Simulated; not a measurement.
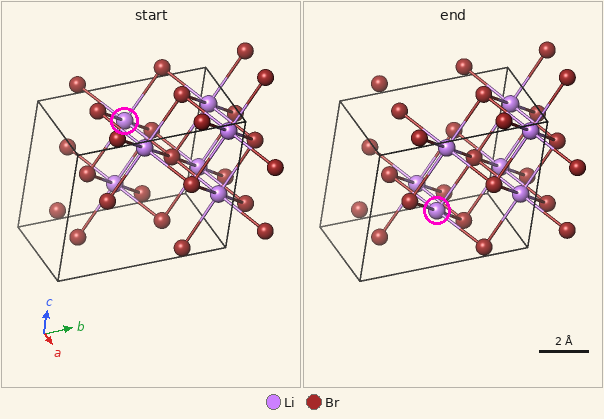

The two relaxed end points of a path for a defect cell of composition Li$_{7}$Br$_{8}$ with a Li vacancy (15 atoms in the cell). A ball-and-stick model of the reduced simulation cell (origin moved), seen slightly off an axis. The moving atom is ringed, with any periodic copies. Lengths and directions refer to the drawn axes. Bonds to atoms that aren't drawn are left out.

Method: DFT, PAW plane waves, PBE.

Input
```yaml
crystal:
  lattice:
    - [0.0, 5.43596, 5.43596]
    - [5.43596, 0.0, 5.43596]
    - [5.43596, 5.43596, 0.0]
  atoms:
    - { symbol: Li, position: [0.00212354, 0.00075863, 0.00124326] }
    - { symbol: Br, position: [0.24666482, 0.25648307, 0.24766963] }
    - { symbol: Li, position: [-0.0006395, -0.00384557, 0.50527041] }
    - { symbol: Br, position: [0.24900779, 0.24593753, 0.74971812] }
    - { symbol: Li, position: [0.00457386, 0.49686036, -0.00055183] }
    - { symbol: Br, position: [0.25551126, 0.75085879, 0.24714232] }
    - { symbol: Br, position: [0.25395318, 0.74797733, 0.74563946] }
    - { symbol: Li, position: [0.50118164, -0.00323972, -0.00152905] }
    - { symbol: Br, position: [0.74881703, 0.24881518, 0.25521028] }
    - { symbol: Li, position: [0.49882458, 0.00295009, 0.49898873] }
    - { symbol: Br, position: [0.75046813, 0.24787369, 0.75260207] }
    - { symbol: Li, position: [0.49421387, 0.5010424, -0.00513431] }
    - { symbol: Br, position: [0.75594249, 0.74934315, 0.24891258] }
    - { symbol: Li, position: [0.49836911, 0.50366357, 0.49697802] }
    - { symbol: Br, position: [0.7495737, 0.74985985, 0.75491257] }
kpoints:
  mp_grid: { grid: [2, 2, 2] }
magnetization:
  spin_polarized: false
scf:
  occupations: { method: fermi_dirac, width: 0.05 }
hamiltonian:
  pseudopotentials: { kind: paw }
  xc: pbe
basis:
  ecutwfc: 420
neb:
  images: 5
  relax_end_points: true
  climbing: true
  f_tol: 0.05
  max_iterations: 40
  order_check: false
  final_atoms:
    - { symbol: Li, position: [0.00212354, 0.00075863, 0.00124326] }
    - { symbol: Br, position: [0.24666482, 0.25648307, 0.24766963] }
    - { symbol: Li, position: [-0.0006395, -0.00384557, 0.50527041] }
    - { symbol: Br, position: [0.24900779, 0.24593753, 0.74971812] }
    - { symbol: Li, position: [0.00457386, 0.49686036, -0.00055183] }
    - { symbol: Br, position: [0.25551126, 0.75085879, 0.24714232] }
    - { symbol: Br, position: [0.25395318, 0.74797733, 0.74563946] }
    - { symbol: Li, position: [0.50118164, -0.00323972, -0.00152905] }
    - { symbol: Br, position: [0.74881703, 0.24881518, 0.25521028] }
    - { symbol: Li, position: [0.49882458, 0.00295009, 0.49898873] }
    - { symbol: Br, position: [0.75046813, 0.24787369, 0.75260207] }
    - { symbol: Li, position: [0.99844072, 0.50298645, -0.49804374] }
    - { symbol: Br, position: [0.75594249, 0.74934315, 0.24891258] }
    - { symbol: Li, position: [0.49836911, 0.50366357, 0.49697802] }
    - { symbol: Br, position: [0.7495737, 0.74985985, 0.75491257] }
```

Launched with:
```bash
dft run input.yaml --threads 4 --pin off --max-ram 8192MiB --backend cpu --events-out ev --progress --plain --runs-dir out
```

Q: What barrier does the band find between them, and by what path?

A: The barrier is about 0.58 eV in both directions, with image 3 at the top; the ends have the same energy. It is a vacancy jump: a nearby atom moves into the empty site and leaves its own site empty. A Li atom travels furthest, 3.84 Å from end to end, along [1 0 −1], on a straight line. At the highest image its nearest neighbour (Br) is 2.26 Å away, against 2.71 Å at the start, and the surrounding atoms stand up to 0.32 Å off the mean of their end positions. The band converged in 7 iterations. The largest component of the band force went from 2.6 to 0.013 eV/Å. The climbing image converged on the top of the path. Its curvatures weren't checked.

Energies of the converged images:

```csv
image,path (Å),E (eV)
0,0.00,0.000
1,0.67,0.107
2,1.35,0.378
3,2.02,0.581
4,2.70,0.379
5,3.37,0.108
6,4.04,0.000
```

The geometry at the top of the path:

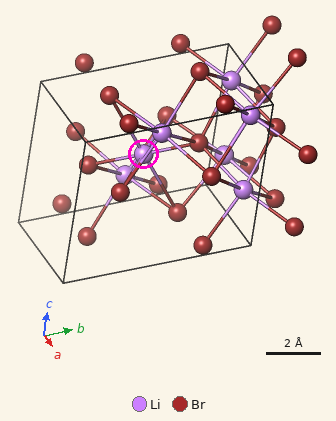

Limits of the set-up: the cell has an odd number of electrons but was run without spin polarisation; the k-point mesh may be coarse for a cell with partly filled bands; the periodic images lie only 7.7 Å apart, so the values are limited by the cell's size.

Cost: 110 s on 4 threads of Arm Neoverse V1, with other jobs on the host, peak memory 1.4 GiB.
